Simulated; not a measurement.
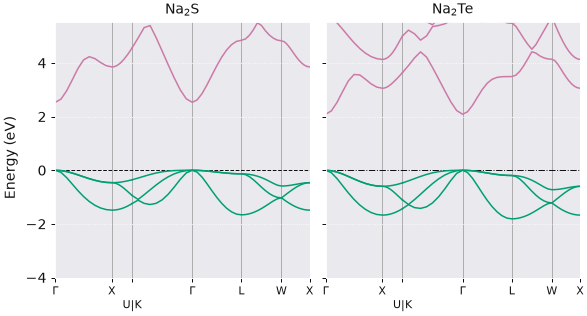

Band structures of two compounds with space group Fm-3m and 3 atoms in the cell that differ in one element, each in its own cell. Zero is the valence-band top, or the Fermi level for a metal. Level of theory: DFT, PBE, plane waves, PAW, no spin polarisation.

What does putting Te in place of S do to the gap?

Gaps along the path: Na$_{2}$S 2.53 eV (direct), at 23.0 Å³ per atom; Na$_{2}$Te 2.09 eV (direct), at 32.1 Å³ per atom. Going from S to the heavier Te narrows the gap by 0.45 eV.

Spin-orbit coupling is left out, which matters for Te.

Of two timed runs behind this (PBE band structure; inputs of 3 atoms), the shorter needed 1.2 s of wall time and the longer 1.7 s, on 2 threads of AMD EPYC 7R13 (Zen 3). The hosts were shared, and the program was a development build.
